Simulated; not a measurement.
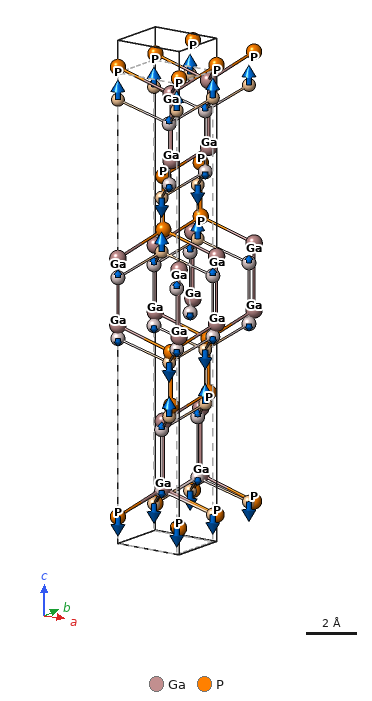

A symmetric starting cell of GaP, drawn pale, and a changed version of it, drawn solid. The blue arrows show how the atoms are displaced (without the part that the change of the cell carries along), magnified 10 times. Besides, the cell is strained by +6.9 % along c and +3.9 % across it (volume +15.4 %). Style: ball-and-stick. Shown: the conventional cell (3 times the calculation's cell), repeated 1 × 2 × 1 with one cell outlined, slightly off an axis. Lengths and directions refer to the drawn axes.

These are results of an electronic-structure code, DFT PBEsol, scalar-relativistic, plane waves, PAW, not measurements. (plane-wave cutoff 420 eV; k-point mesh 9 × 9 × 9; occupations gaussian; smearing width 0.02 eV; no spin polarisation)

How are the atoms displaced, and what does the calculation give?

Answer. Atoms are displaced by up to 0.08 Å (root mean square over those that move 0.06 Å) relative to the cell. No relaxation follows. The starting cell wasn't computed here and needn't be at equilibrium, so the pressure needn't be due to the change alone. The pressure is −8.6 GPa (not all of it need come from the change, since the unchanged cell can be under pressure at this level too). The principal stresses (compression positive) are −9.5 GPa along c and −8.1 GPa across it. The largest forces, 0.89 eV/Å, act on 2 P atoms of the calculation's cell. The forces mostly point back along the displacements (cosine −0.91). Some distances before and after: Ga–Ga 2.494 → 2.733 Å, Ga–P 2.403 → 2.526 Å, P–P 2.214 → 2.199 Å. The space group stays R-3m (No. 166).

Cost: the PBEsol single point behind this (4 atoms in its input) took 4.9 s of wall time on one thread (processor not recorded). Launch command: `dft run input.yaml --threads 1 --pin off --max-ram 1331MiB --backend cpu --events-out ev --progress --plain --runs-dir out`. The program was a development build.
